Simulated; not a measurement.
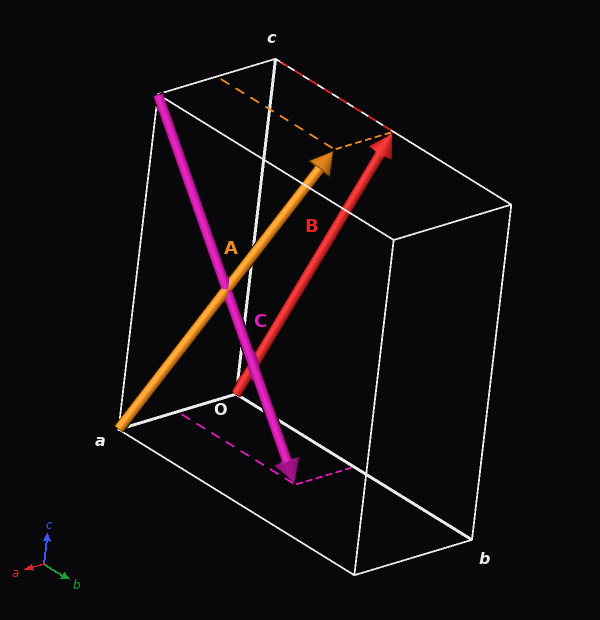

For SiC, the geometry relaxed with the program, DFT PBE+D3(BJ), scalar-relativistic, plane waves, PAW: each arrow starts at a corner of the unit cell and ends on its surface; where a tip isn't a corner, dashed lines run from it parallel to the axes. Symmetry computed with spglib at a tolerance of 0.002 Å; standard conventional cell.

a = 3.378 Å, b = 4.614 Å, c = 5.386 Å, α = 113.47°, β = 102.10°, γ = 97.86°.

Question: Which lattice directions are drawn?

Answer: Arrow A runs from (1, 0, 0) to (1/2, 1/2, 1), so [−1 1 2]; Arrow B runs from (0, 0, 0) to (0, 1/2, 1), so [0 1 2]; Arrow C runs from (1, 0, 1) to (1/2, 1/2, 0), so [−1 1 −2].

Question: How long is the vector ua + vb + wc in each case, and what angles do the directions make?

Answer: A 11.344 Å; B 9.887 Å; C 13.317 Å. A–B: 16.5°. A–C: 121.6°. B–C: 130.2°.

The PBE+D3(BJ) cell relaxation behind this (6 atoms in its input) needed 6.1 min of wall time on one thread of Intel Xeon 6975P-C (Granite Rapids), with a peak memory of 0.91 GiB. The host was shared with other jobs. The program was a development build.
